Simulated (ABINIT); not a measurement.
# Run report: ZrB2, optical-spectrum calculation (part 2 of 2)

The same run, continued: ZrB2 (P6/mmm, 3 atoms in the cell); Kohn-Sham DFT of a periodic cell, PBE, PseudoDojo NC SR PBE v0.4.1 standard, no spin polarisation (ABINIT 10.8.3); cutoff 761.92 eV, 12×12×8 k-mesh, fermi-dirac of 0.05 eV. The structure derives from an entry of the Crystallography Open Database.

Geometry of the input (Å; fractional positions):
```
3.1700  0.0000  0.0000
-1.5850  2.7453  0.0000
0.0000  0.0000  3.5330
Zr 0.0000  0.0000  0.0000
B  0.6667  0.3333  0.5000
B  0.3333  0.6667  0.5000
```

Log, continued
```
--- !ResultsGS
iteration_state: {dtset: 1, }
comment   : Summary of ground state results
lattice_vectors:
- [  5.9904318,   0.0000000,   0.0000000, ]
- [ -2.9952159,   5.1878661,   0.0000000, ]
- [  0.0000000,   0.0000000,   6.6764024, ]
lattice_lengths: [   5.99043,    5.99043,    6.67640, ]
lattice_angles: [ 90.000,  90.000, 120.000, ] # degrees, (23, 13, 12)
lattice_volume:   2.0748628E+02
convergence: {deltae:  7.816E-13, res2:  3.665E-13, residm:  1.593E-03, diffor: null, }
etotal    :  -5.66132380E+01
entropy   :   0.00000000E+00
fermie    :   4.64692262E-01
cartesian_stress_tensor: # hartree/bohr^3
- [  2.63545387E-05,   0.00000000E+00,   0.00000000E+00, ]
- [  0.00000000E+00,   2.63545383E-05,   0.00000000E+00, ]
- [  0.00000000E+00,   0.00000000E+00,   1.12445378E-05, ]
pressure_GPa:  -6.2719E-01
xred      :
- [  0.0000E+00,   0.0000E+00,   0.0000E+00, Zr]
- [  6.6667E-01,   3.3333E-01,   5.0000E-01,  B]
- [  3.3333E-01,   6.6667E-01,   5.0000E-01,  B]
cartesian_forces: # hartree/bohr
- [  7.49151677E-30,   4.32522922E-30,  -0.00000000E+00, ]
- [ -3.74575838E-30,  -2.16261461E-30,  -0.00000000E+00, ]
- [ -3.74575838E-30,  -2.16261461E-30,  -0.00000000E+00, ]
force_length_stats: {min:   4.32522922E-30, max:   8.65045844E-30, mean:   5.76697230E-30, }
...

 Integrated electronic density in atomic spheres:
 ------------------------------------------------
 Atom  Sphere_radius  Integrated_density
    1        2.00000          8.42675192
    2        2.00000          2.63469324
    3        2.00000          2.63469324
================================================================================

 ----iterations are completed or convergence reached----

 Mean square residual over all n,k,spin=   51.792E-07; max=  15.930E-04
 reduced coordinates (array xred) for    3 atoms
       0.000000000000      0.000000000000      0.000000000000
       0.666666666667      0.333333333333      0.500000000000
       0.333333333333      0.666666666667      0.500000000000
 rms dE/dt=  3.1733E-29; max dE/dt=  6.7316E-29; dE/dt below (all hartree)
    1       0.000000000000      0.000000000000      0.000000000000
    2       0.000000000000      0.000000000000      0.000000000000
    3       0.000000000000      0.000000000000      0.000000000000

 cartesian coordinates (angstrom) at end:
    1      0.00000000000000     0.00000000000000     0.00000000000000
    2      1.58499999893432     0.91510017606673     1.76649999880083
    3     -0.00000000000000     1.83020035213346     1.76649999880083

 cartesian forces (hartree/bohr) at end:
    1      0.00000000000000     0.00000000000000    -0.00000000000000
    2     -0.00000000000000    -0.00000000000000    -0.00000000000000
    3     -0.00000000000000    -0.00000000000000    -0.00000000000000
 frms,max,avg= 3.5315349E-30 7.4915168E-30   0.000E+00  0.000E+00  0.000E+00 h/b

 cartesian forces (eV/Angstrom) at end:
    1      0.00000000000000     0.00000000000000    -0.00000000000000
    2     -0.00000000000000    -0.00000000000000    -0.00000000000000
    3     -0.00000000000000    -0.00000000000000    -0.00000000000000
 frms,max,avg= 1.8159882E-28 3.8522928E-28   0.000E+00  0.000E+00  0.000E+00 e/A
 length scales=  5.990431815100  5.990431815100  6.676402398300 bohr
              =  3.169999997869  3.169999997869  3.532999997602 angstroms
 Fermi (or HOMO) energy (hartree) =   0.46469   Average Vxc (hartree)=  -0.46470
 Eigenvalues (hartree) for nkpt=  76  k points:
 kpt#   1, nband= 13, wtk=  0.00174, kpt=  0.0000  0.0000  0.0625 (reduced coord)
  -1.32766   -0.52665   -0.50567   -0.50567   -0.00600    0.34465    0.36454    0.36454
   0.39343    0.57225    0.57225    0.60881    0.60883
      occupation numbers for kpt#   1
   2.00000    2.00000    2.00000    2.00000    2.00000    2.00000    2.00000    2.00000
   2.00000    0.00000    0.00000    0.00000    0.00000
 prteigrs : prtvol=0 or 1, do not print more k-points.

--- !EnergyTerms
iteration_state     : {dtset: 1, }
comment             : Components of total free energy in Hartree
kinetic             :  1.85833027925240E+01
hartree             :  6.19538673185874E+00
xc                  : -1.25669405715807E+01
Ewald energy        : -4.82953939840230E+01
psp_core            :  2.21875591625806E+00
local_psp           : -2.81358782392428E+01
non_local_psp       :  5.38767140075669E+00
internal            : -5.66130959534489E+01
'-kT*entropy'       : -1.42047516095611E-04
total_energy        : -5.66132380009650E+01
total_energy_eV     : -1.54052468587991E+03
band_energy         : -3.10183122800334E+00
...

 Cartesian components of stress tensor (hartree/bohr^3)
  sigma(1 1)=  2.63545387E-05  sigma(3 2)=  0.00000000E+00
  sigma(2 2)=  2.63545383E-05  sigma(3 1)=  0.00000000E+00
  sigma(3 3)=  1.12445378E-05  sigma(2 1)=  0.00000000E+00

-Cartesian components of stress tensor (GPa)         [Pressure= -6.2719E-01 GPa]
- sigma(1 1)=  7.75377299E-01  sigma(3 2)=  0.00000000E+00
- sigma(2 2)=  7.75377287E-01  sigma(3 1)=  0.00000000E+00
- sigma(3 3)=  3.30825723E-01  sigma(2 1)=  0.00000000E+00

================================================================================
== DATASET  2 ==================================================================

--- !DatasetInfo
iteration_state: {dtset: 2, }
dimensions: {natom: 3, nkpt: 76, mband: 21, nsppol: 1, nspinor: 1, nspden: 1, mpw: 1482, }
cutoff_energies: {ecut:  28.0, pawecutdg:  -1.0, }
electrons: {nelect:   1.80000000E+01, charge:   0.00000000E+00, occopt:   3.00000000E+00, tsmear:   1.83746611E-03, }
meta: {optdriver: 0, ionmov: 0, optcell: 0, iscf: -3, paral_kgb: 0, }
...

 mkfilename : getden/=0, take file _DEN from output of DATASET   1.

 Exchange-correlation functional for the present dataset will be:
  GGA: Perdew-Burke-Ernzerhof functional - ixc=11
  J.P.Perdew, K.Burke, M.Ernzerhof, PRL 77, 3865 (1996)

 Real(R)+Recip(G) space primitive vectors, cartesian coordinates (Bohr,Bohr^-1):
 R(1)=  5.9904318  0.0000000  0.0000000  G(1)=  0.1669329  0.0963787  0.0000000
 R(2)= -2.9952159  5.1878661  0.0000000  G(2)=  0.0000000  0.1927575  0.0000000
 R(3)=  0.0000000  0.0000000  6.6764024  G(3)=  0.0000000  0.0000000  0.1497813
 Unit cell volume ucvol=  2.0748628E+02 bohr^3
 Angles (23,13,12)=  9.00000000E+01  9.00000000E+01  1.20000000E+02 degrees

 getcut: wavevector=  0.0000  0.0000  0.0000  ngfft=  30  30  32
         ecut(hartree)=     28.000   => boxcut(ratio)=   2.01216
--------------------------------------------------------------------------------

================================================================================

--- !BeginCycle
iteration_state: {dtset: 2, }
solver: {iscf: -3, nstep: 120, nline: 4, wfoptalg: 0, }
tolerances: {tolwfr: 1.00E-12, }
...

     iter   Etot(hartree)      deltaE(h)  residm     vres2
 Non-SCF case, kpt    1 (  0.00000  0.00000  0.06250), residuals and eigenvalues=
  2.54E-13  4.31E-13  9.15E-13  5.44E-13  6.93E-13  7.05E-13  2.71E-13  2.51E-13
  5.44E-13  3.86E-13  4.29E-13  4.99E-13  6.88E-13  6.40E-13  5.42E-13  3.67E-13
  9.77E-13  7.93E-13  4.88E-10  5.73E-08  1.54E-05
 -1.3277E+00 -5.2665E-01 -5.0567E-01 -5.0567E-01 -5.9992E-03  3.4465E-01
  3.6454E-01  3.6454E-01  3.9343E-01  5.7225E-01  5.7225E-01  6.0881E-01
  6.0881E-01  6.3996E-01  6.6613E-01  6.6613E-01  7.4577E-01  8.0582E-01
  1.0414E+00  1.0414E+00  1.1347E+00
 prteigrs : prtvol=0 or 1, do not print more k-points.

--- !ResultsGS
iteration_state: {dtset: 2, }
comment   : Summary of ground state results
lattice_vectors:
- [  5.9904318,   0.0000000,   0.0000000, ]
- [ -2.9952159,   5.1878661,   0.0000000, ]
- [  0.0000000,   0.0000000,   6.6764024, ]
lattice_lengths: [   5.99043,    5.99043,    6.67640, ]
lattice_angles: [ 90.000,  90.000, 120.000, ] # degrees, (23, 13, 12)
lattice_volume:   2.0748628E+02
convergence: {deltae:  0.000E+00, res2:  0.000E+00, residm:  9.988E-13, diffor:  0.000E+00, }
etotal    :  -5.66132380E+01
entropy   :   0.00000000E+00
fermie    :   4.64692264E-01
cartesian_stress_tensor: null
pressure_GPa: null
xred      :
- [  0.0000E+00,   0.0000E+00,   0.0000E+00, Zr]
- [  6.6667E-01,   3.3333E-01,   5.0000E-01,  B]
- [  3.3333E-01,   6.6667E-01,   5.0000E-01,  B]
cartesian_forces: null
force_length_stats: {min: null, max: null, mean: null, }
...

 Integrated electronic density in atomic spheres:
 ------------------------------------------------
 Atom  Sphere_radius  Integrated_density
    1        2.00000          8.42675187
    2        2.00000          2.63469326
    3        2.00000          2.63469326
================================================================================

 ----iterations are completed or convergence reached----

 Mean square residual over all n,k,spin=   49.646E-14; max=  99.880E-14
 reduced coordinates (array xred) for    3 atoms
       0.000000000000      0.000000000000      0.000000000000
       0.666666666667      0.333333333333      0.500000000000
       0.333333333333      0.666666666667      0.500000000000

 cartesian coordinates (angstrom) at end:
    1      0.00000000000000     0.00000000000000     0.00000000000000
    2      1.58499999893432     0.91510017606673     1.76649999880083
    3     -0.00000000000000     1.83020035213346     1.76649999880083
 length scales=  5.990431815100  5.990431815100  6.676402398300 bohr
              =  3.169999997869  3.169999997869  3.532999997602 angstroms
 Eigenvalues (hartree) for nkpt=  76  k points:
 kpt#   1, nband= 21, wtk=  0.00174, kpt=  0.0000  0.0000  0.0625 (reduced coord)
  -1.32766   -0.52665   -0.50567   -0.50567   -0.00600    0.34465    0.36454    0.36454
   0.39343    0.57225    0.57225    0.60881    0.60881    0.63996    0.66613    0.66613
   0.74577    0.80582    1.04141    1.04141    1.13467
      occupation numbers for kpt#   1
   2.00000    2.00000    2.00000    2.00000    2.00000    2.00000    2.00000    2.00000
   2.00000    0.00000    0.00000    0.00000    0.00000    0.00000    0.00000    0.00000
   0.00000    0.00000    0.00000    0.00000    0.00000
 prteigrs : prtvol=0 or 1, do not print more k-points.

--- !EnergyTerms
iteration_state     : {dtset: 2, }
comment             : Components of total free energy in Hartree
kinetic             :  1.85833027204142E+01
hartree             :  6.19538673185874E+00
xc                  : -1.25669405715807E+01
Ewald energy        : -4.82953939840230E+01
psp_core            :  2.21875591625806E+00
local_psp           : -2.81358782392428E+01
non_local_psp       :  5.38767151701282E+00
internal            : -5.66130959093026E+01
'-kT*entropy'       : -1.42047515562096E-04
total_energy        : -5.66132379568182E+01
...

--- !EnergyTermsDC
iteration_state     : {dtset: 2, }
comment             : '"Double-counting" decomposition of free energy'
band_energy         : -3.10183117367981E+00
Ewald energy        : -4.82953939840230E+01
psp_core            :  2.21875591625806E+00
xc_dc               : -7.43462671199957E+00
internal            : -5.66130959534443E+01
'-kT*entropy'       : -1.42047515562096E-04
total_energy_dc     : -5.66132380009599E+01
...

================================================================================
== DATASET  3 ==================================================================

--- !DatasetInfo
iteration_state: {dtset: 3, }
dimensions: {natom: 3, nkpt: 76, mband: 17, nsppol: 1, nspinor: 1, nspden: 1, mpw: 1482, }
cutoff_energies: {ecut:  28.0, pawecutdg:  -1.0, }
electrons: {nelect:   1.80000000E+01, charge:   0.00000000E+00, occopt:   3.00000000E+00, tsmear:   1.83746611E-03, }
meta: {optdriver: 8, wfk_task: 7, }
...

 mkfilename : getwfk/=0, take file _WFK from output of DATASET   2.

 Exchange-correlation functional for the present dataset will be:
  GGA: Perdew-Burke-Ernzerhof functional - ixc=11
  J.P.Perdew, K.Burke, M.Ernzerhof, PRL 77, 3865 (1996)

--------------------------------------------------------------------------------

 Computation of velocity matrix elements (DDK)

 Parameters extracted from the Abinit header:
    ecut:     28.0
    nkpt:    1152
    mband:   21
    nsppol:  1
    nspinor: 1
    useylm:  0
    inclvkb: 2
    bmin: 1, bmax: 21
    Computing diagonal and off-diagonal matrix elements
    Between band index bmin: 1, bmax: 21

== END DATASET(S) ==============================================================
================================================================================

 -outvars: echo values of variables after computation  --------
            acell      5.9904318151E+00  5.9904318151E+00  6.6764023983E+00 Bohr
           etotal1    -5.6613238001E+01
           etotal2    -5.6613238001E+01
           etotal3     0.0000000000E+00
            fcart1     7.4915167673E-30  4.3252292221E-30 -0.0000000000E+00
                      -3.7457583836E-30 -2.1626146111E-30 -0.0000000000E+00
                      -3.7457583836E-30 -2.1626146111E-30 -0.0000000000E+00
            fcart3     0.0000000000E+00  0.0000000000E+00  0.0000000000E+00
                       0.0000000000E+00  0.0000000000E+00  0.0000000000E+00
                       0.0000000000E+00  0.0000000000E+00  0.0000000000E+00
            rprim      1.0000000000E+00  0.0000000000E+00  0.0000000000E+00
                      -5.0000000000E-01  8.6602540380E-01  0.0000000000E+00
                       0.0000000000E+00  0.0000000000E+00  1.0000000000E+00
           strten1     2.6354538710E-05  2.6354538325E-05  1.1244537772E-05
                       0.0000000000E+00  0.0000000000E+00  0.0000000000E+00
           strten3     0.0000000000E+00  0.0000000000E+00  0.0000000000E+00
                       0.0000000000E+00  0.0000000000E+00  0.0000000000E+00
           xangst      0.0000000000E+00  0.0000000000E+00  0.0000000000E+00
                       1.5849999989E+00  9.1510017607E-01  1.7664999988E+00
                      -3.9354360011E-17  1.8302003521E+00  1.7664999988E+00
             xred      0.0000000000E+00  0.0000000000E+00  0.0000000000E+00
                       6.6666666667E-01  3.3333333333E-01  5.0000000000E-01
                       3.3333333333E-01  6.6666666667E-01  5.0000000000E-01
 Calculation completed.
```

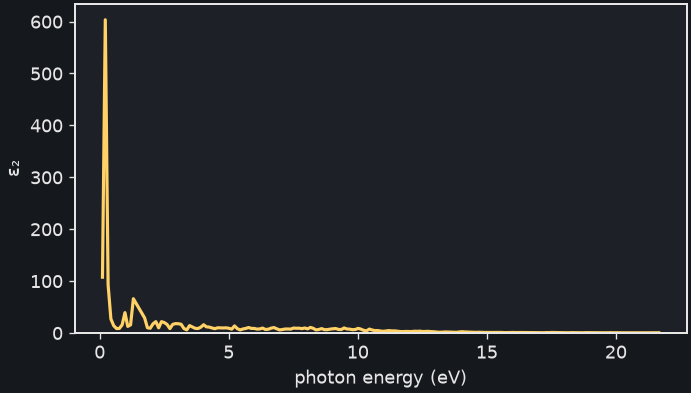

Imaginary part of the dielectric function (first component that the program prints). The highest peak, 603.4, lies at 0.22 eV.
